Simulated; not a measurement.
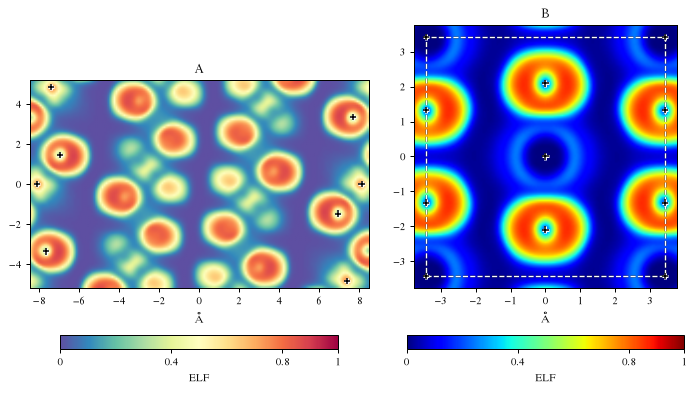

The electron localisation function of 2 systems, each on a plane through atoms (crosses mark nuclei in the plane).

All numbers below come from DFT PBE, scalar-relativistic, plane waves, PAW.

System 1: NiO2, the (111) plane of the standardised cell. Space group C2/m; computed without spin polarisation.

System 2: SnO2, the (001) plane of the calculation cell. Space group P4₂/mnm; a structure from a database of computed crystals, not necessarily the ambient phase.

```xyz
24
Lattice="-4.8272 -4.8272 0.0000 -4.8272 4.8272 0.0000 4.8272 0.0000 -6.4763" Properties=species:S:1:pos:R:3 pbc="T T T"
Sn   -2.4136    2.4136   -1.6191
Sn   -2.4136   -2.4136   -4.8572
Sn   -2.4136   -2.4136   -1.6191
Sn   -2.4136    2.4136   -4.8572
Sn    0.0000    0.0000   -3.2382
Sn    0.0000    0.0000    0.0000
Sn   -4.8272    0.0000   -3.2382
Sn   -4.8272    0.0000    0.0000
O    -3.8935    3.8935   -1.6191
O    -3.8935   -0.9337   -4.8572
O    -3.8935   -0.9337   -1.6191
O     0.9337   -0.9337   -4.8572
O    -0.9337    0.9337   -1.6191
O    -0.9337   -3.8935   -4.8572
O    -5.7609    0.9337   -1.6191
O    -0.9337    0.9337   -4.8572
O    -3.3473    1.4799   -3.2382
O    -3.3473    1.4799    0.0000
O    -3.3473   -3.3473   -3.2382
O    -3.3473   -3.3473    0.0000
O    -1.4799    3.3473   -3.2382
O    -6.3071   -1.4799    0.0000
O    -1.4799   -1.4799   -3.2382
O    -1.4799   -1.4799    0.0000
```

**Match each panel to its system.**

Panel A is system 1, NiO2: the plane holds Ni and O. Ni–O (1.88 Å): the ELF peaks at about 0.85 in the valence shell of O, 0.6 Å from its nucleus, and is about 0.30 at the midpoint. Panel B is system 2, SnO2: the plane holds Sn and O. Sn–O (2.09 Å): the ELF peaks at about 0.80 in the valence shell of O, 0.6 Å from its nucleus, and is about 0.25 at the midpoint; no shared electron pair shows on this line.

Wall-clock times: PBE single point (24 atoms), 4.1 s on 4 threads of Intel Xeon Platinum 8488C (Sapphire Rapids); PBE cell relaxation (3 atoms), 61 s on 4 threads of Arm Neoverse V1. Launch command: `dft run input.yaml --threads 4 --pin off --max-ram 10240MiB --backend cpu --events-out ev --progress --plain --runs-dir out`. Each time covers all that its run computed. The hosts were shared, and the program was a development build.
